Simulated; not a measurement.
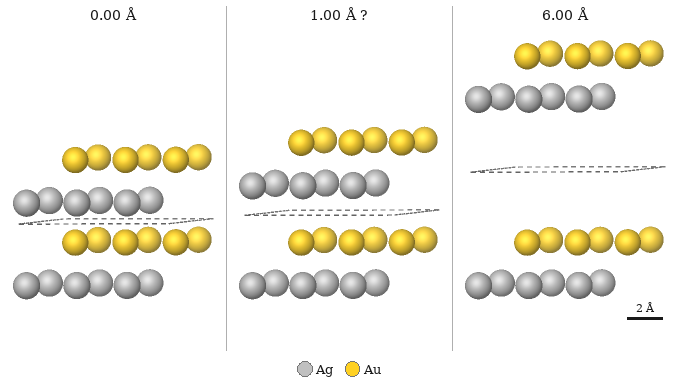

Solid AgAu (P-6m2): the crystal is pulled apart rigidly along the normal of the (0 0 1) plane of the conventional cell, at a cut between a plane of Au below and one of Ag above, 2.38 Å apart. One cut stands in each cell, which starts 9.5 Å high; nothing is relaxed, and the dashed outline marks the cut. The picture is a spheres-only view of the layers on both sides of the cut, seen from the side, nearly along the cut plane.

These are results of DFT r2SCAN, scalar-relativistic, plane waves, PAW, not measurements. Set-up: plane-wave cutoff 500 eV; k-point mesh 23 × 23 × 6; occupations gaussian; smearing width 0.15 eV; no spin polarisation. Energies (free energies at the smearing named) are counted from the relaxed crystal.

| opening (Å) | ΔE per area (J/m²) |
| --- | --- |
| 0.00 | 0.000 |
| 0.50 | 0.455 |
| 1.00 | ? |
| 2.00 | 1.633 |
| 3.00 | 1.803 |
| 6.00 | 1.851 |

**Fill in the missing row.**

A straight line between the two neighbours gives 0.848 J/m². A cubic through the four nearest rows (0.00, 0.50, 2.00, 3.00) gives, with Lagrange weights, (−0.3333)(0.000) + (1.0667)(0.455) + (0.3333)(1.633) + (−0.0667)(1.803) = 0.909 J/m². The calculation gives 1.031 J/m², so the cubic is 0.122 J/m² too low and the straight line 0.183 J/m² too low, as the curve bends downwards here.

The whole profile:

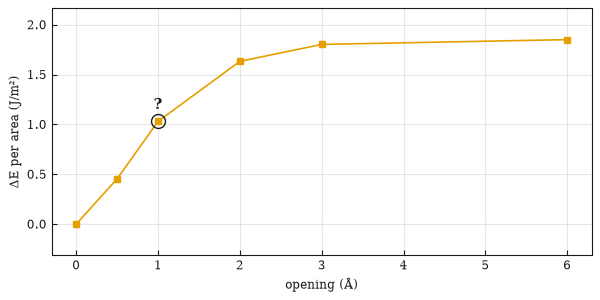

Cost: 6 of the runs behind this (r2SCAN single point; inputs of 4 atoms) took 79 s to 2.1 min of wall time each (median 97 s), on 2 threads of Arm Neoverse V2. Launch command: `dft run input.yaml --threads 2 --pin off --max-ram 5120MiB --backend cpu --events-out ev --progress --plain --runs-dir out`. The hosts were shared, and the program was a development build.
